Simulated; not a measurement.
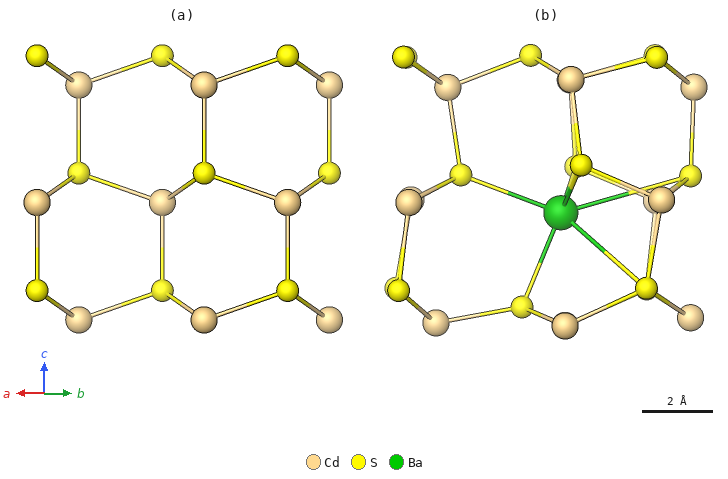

Left: perfect CdS. Right: the same region with one point defect, after relaxing the atoms in a supercell of 48 sites. The picture is a ball-and-stick view of the atoms within 6.0 Å of one point, in a slice 4.2 Å thick across the line of sight, seen along [110].

Method: DFT, PBE, plane-wave PAW, default files, scalar-relativistic. (plane-wave cutoff 420 eV; k-point mesh 3 × 2 × 2; occupations fermi dirac; smearing width 0.01 eV; no spin polarisation) The axes drawn are those of the host's conventional cell.

Q: What kind of defect was made?

A: A cadmium atom is replaced by barium.

The charge state of the cell is 0.

Q: What does the relaxation do around it?

A: In the host the Cd atom has 4 S at 2.53 to 2.54 Å; the Ba atom ends with 4 S at 2.91 to 3.06 Å. Of the host's atoms, a sulfur atom moves furthest from its site, by 0.67 Å. The Ba atom itself moves about 1.03 Å from where it was put, the exact value depending on how a shift of the host is counted. Relaxing the atoms from the host's sites lowers the energy by 2.45 eV.

Limits of the set-up: the periodic images lie only 8.3 Å apart, so the values are limited by the cell's size.

Timing: the run behind this (48 atoms in its input) took 29 min of wall time on 4 threads of Arm Neoverse V2, with a peak memory of 8.2 GiB. Launch command: `dft run input.yaml --threads 4 --pin off --max-ram 10240MiB --backend cpu --events-out ev --progress --plain --runs-dir out`. The machine was shared, and the program was a development build.
